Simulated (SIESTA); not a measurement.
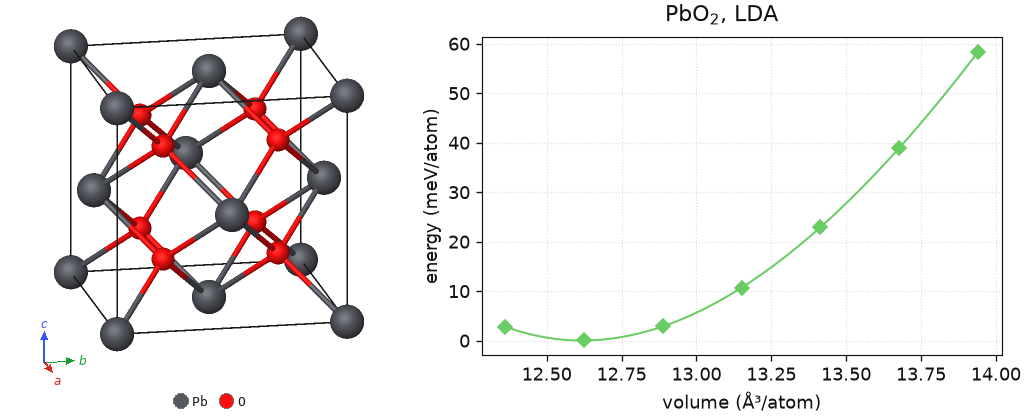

The plot gives the computed energy against volume for PbO₂, space group Fm-3m (No. 225). The conventional cell is drawn beside the plot.

The given structure:
```yaml
crystal:
  lattice:
    - [0.00000, 2.70199, 2.70199]
    - [2.70199, 0.00000, 2.70199]
    - [2.70199, 2.70199, 0.00000]
  atoms:
    - { symbol: Pb, position: [0.00000, 0.00000, 0.00000] }
    - { symbol: O, position: [0.75000, 0.75000, 0.75000] }
    - { symbol: O, position: [0.25000, 0.25000, 0.25000] }
```

Computed with SIESTA 5.4.2: DFT in numerical atomic orbitals with pseudopotentials, no spin polarisation; energies at scaled volumes of the given cell, shape and fractions fixed, counted from the fit's minimum, third-order Birch-Murnaghan fit. Level: LDA.

k mesh 9×9×9; occupations Fermi–Dirac; smearing width 0.05 eV; potentials PseudoDojo 0.4 standard, converted to PSML, two zetas on semicore shells; program settings basis DZP, mesh cutoff 800 Ry.

This calculation gives: equilibrium volume 12.62 Å³/atom and bulk modulus 166 GPa.

Now Pb is replaced by Hf on all its sites, which gives HfO₂ in the same structure. How do these quantities change?

The equilibrium volume falls from 12.62 to 10.48 Å³/atom (−17 %) and the bulk modulus rises from 166 to 281 GPa (+69 %).

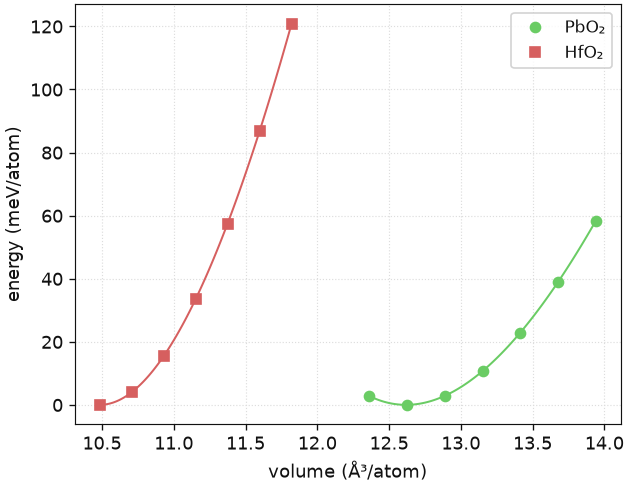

The two results together.

For PbO₂, limits of the calculation: mulliken charges mean little with such far-reaching orbitals; spin-orbit coupling left out, heavy elements.

For HfO₂, limits of the calculation: the fit and the printed pressures may not fully agree, or the minimum may lie near the end of the range; mulliken charges mean little with such far-reaching orbitals; short basis over semicore shells.

V0 and the bulk modulus come from third-order Birch–Murnaghan fits.

Time and hardware: of two timed runs behind this (LDA equation of state; inputs of 3 atoms), the shorter took 6.8 min of wall time and the longer 7.4 min, on one thread of Arm Neoverse V1. The hosts were shared with other jobs.
